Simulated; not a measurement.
Ta$_{2}$Si

```
CELL_PARAMETERS angstrom
6.19266 0.00000 0.00000
0.00000 6.19266 0.00000
0.00000 0.00000 4.98086
ATOMIC_POSITIONS crystal
Ta 0.33706 0.16294 0.50000
Ta 0.83706 0.33706 0.50000
Ta 0.16294 0.33706 0.00000
Ta 0.66294 0.16294 0.00000
Ta 0.83706 0.66294 0.00000
Ta 0.33706 0.83706 0.00000
Ta 0.66294 0.83706 0.50000
Ta 0.16294 0.66294 0.50000
Si 0.00000 0.00000 0.25000
Si 0.00000 0.00000 0.75000
Si 0.50000 0.50000 0.75000
Si 0.50000 0.50000 0.25000
```

Space group I4/mcm; a structure from a database of computed crystals, not necessarily the ambient phase; changed on purpose from its base cell (strain along c alone, the other axes held, atoms relaxed: -2.0 %); computed pressure about 4 GPa in this cell.

Computed with an electronic-structure code, DFT PBE, scalar-relativistic, plane waves, PAW.

Q: What can the converged valence pseudo-density and electron localisation function tell about the bonding?

A: Si–Si (2.49 Å): ρ is about 0.4 e/Å³ halfway; the ELF peaks at about 0.65 between the atoms.

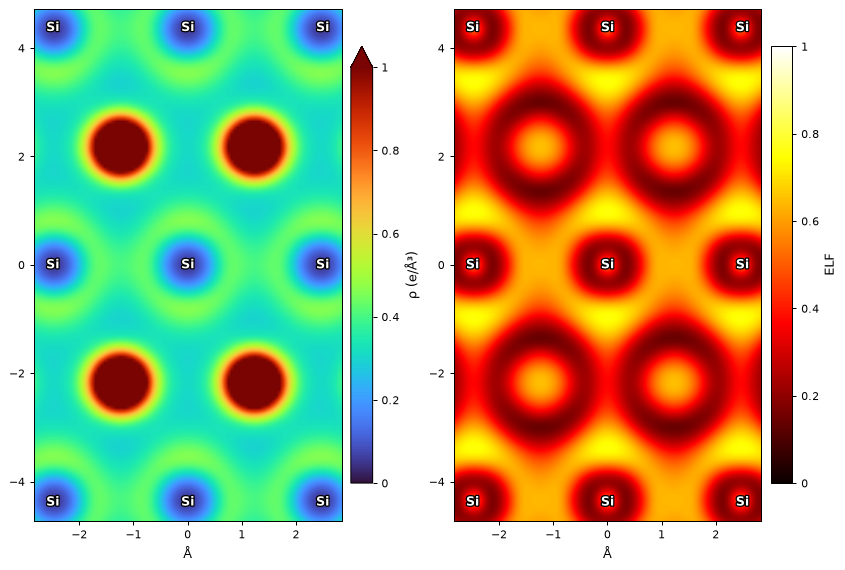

Computed valence pseudo-density and electron localisation function on the (11̄0) plane of the conventional cell, in this order. Atoms just off the plane (Ta, 0.8 Å away) can leave unmarked features too.

Cost: the PBE relaxation behind this (12 atoms in its input) needed 3.2 min of wall time on one thread of Intel Xeon at 2.7 GHz, with a peak memory of 0.78 GiB. Command: `dft run input.yaml --threads 1 --pin off --max-ram 2560MiB --backend cpu --events-out ev --progress --plain --runs-dir out`. The host was shared, so the time is rough. The program was a development build.
